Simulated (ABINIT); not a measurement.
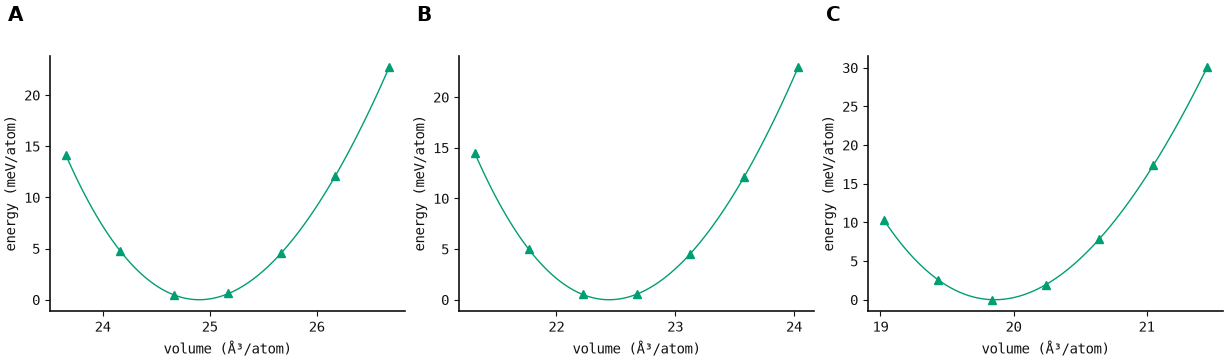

Each panel shows the energy against volume for one of these solids: AlAs, F-43m (No. 216); GaP, F-43m (No. 216); InP, F-43m (No. 216).

Computed with ABINIT 10.8.3: plane-wave DFT, no spin polarisation; energies at scaled volumes of the given cell, shape and fractions fixed, counted from the fit's minimum, third-order Birch-Murnaghan fit. Level: PBE with D2.

> Which panel belongs to which solid?

A is InP (energy from 0.49 meV/atom to 22.73 meV/atom, V0 24.9 Å³/atom, B0 65.8 GPa); B is AlAs (energy from 0.52 meV/atom to 22.95 meV/atom, V0 22.44 Å³/atom, B0 74 GPa); C is GaP (energy from 0.01 meV/atom to 30.07 meV/atom, V0 19.86 Å³/atom, B0 87.1 GPa).

For AlAs, limits of the calculation: pressures at fixed basis lie under the slope of the energies.

For GaP, limits of the calculation: pressures at fixed basis lie under the slope of the energies.

For InP, limits of the calculation: pressures at fixed basis lie under the slope of the energies; the cutoff is too low for a sound stress, which is left out.

Cost: 3 timed runs behind this (PBE+D2 equation of state; inputs of 2 atoms) needed 85 s to 1.7 min of wall time each, on one thread of Arm Neoverse V1. Launch command: `abinit run.abi > log 2>&1`. The hosts were shared with other jobs, which can slow a run.
